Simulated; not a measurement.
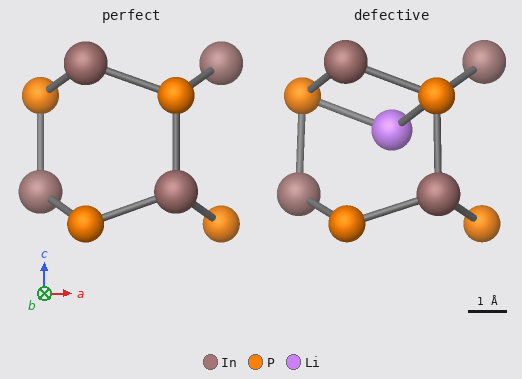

Left: perfect InP. Right: the same region with one point defect, after relaxing the atoms in a supercell of 36 sites. A ball-and-stick model of the atoms within 4.6 Å of one point, in a slice 4.2 Å thick across the line of sight, seen along the b axis.

Method: DFT PBE, scalar-relativistic, plane waves, PAW. Settings: plane-wave cutoff 420 eV; k-point mesh 2 × 2 × 2; occupations gaussian; smearing width 0.01 eV; mesh shifted by (0.5, 0.5, 0.5); collinear spin. The cell is small and the k-mesh coarse, so the numbers are rough. The axes drawn are those of the host's conventional cell.

Which defect is it?

An extra lithium atom is put between the host's atoms (an interstitial).

The charge state of the cell is 0.

What does the relaxation do around it?

The Li atom starts with 3 In at 2.72 Å, 6 P at 2.78 to 3.21 Å around its place and ends with 3 P at 2.57 Å, 6 In at 3.04 to 3.08 Å. Of the host's atoms, an indium atom moves furthest from its site, by 0.10 Å. The Li atom itself moves 0.44 Å from where it was put.

Wall times, where recorded: PBE single point (36 atoms), 18 s on 4 threads of Intel Xeon Platinum 8175M (Skylake/Cascade Lake); PBE relaxation (37 atoms), 9.1 min on 4 threads of Arm Neoverse V1. This isn't a like-for-like benchmark. The machines were shared with other jobs. The program was a development build.
